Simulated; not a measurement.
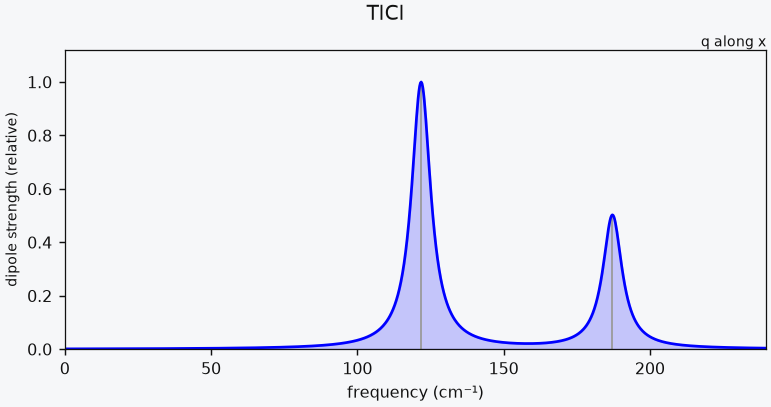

The figure shows the polar optical modes, transverse and longitudinal, approaching the zone centre along x for TlCl, space group Fm-3m (No. 225). Lines are broadened by Lorentzians of 8 cm⁻¹ full width; the spectrum is scaled to its strongest line.

Structure:
```yaml
crystal:
  lattice:
    - [0.00000, 2.99167, 2.99167]
    - [2.99167, 0.00000, 2.99167]
    - [2.99167, 2.99167, 0.00000]
  atoms:
    - { symbol: Tl, position: [0.00000, 0.00000, 0.00000] }
    - { symbol: Cl, position: [0.50000, 0.50000, 0.50000] }
```

Calculation: optical phonons of an insulator on the approach to the zone centre along x, y and z with the field of polar modes, imaginary frequencies are negative; plane waves with PAW datasets. Level: LDA, no spin polarisation.

- wave cutoff: 420 eV
- k mesh: 8×8×8
- occupations: fixed
- pressure: 4 GPa

> Which of the stronger lines are transverse and which longitudinal?

The transverse (TO, twofold) lines lie at 121.8 and the longitudinal (LO) ones at 187.2 cm⁻¹, the same along x, y and z by the cubic symmetry.

Keep in mind: response not fully shown to be converged on the k mesh.

Cost: the LDA phonon run behind this took 32 s of wall time on one thread (processor not recorded). The program was a development build.
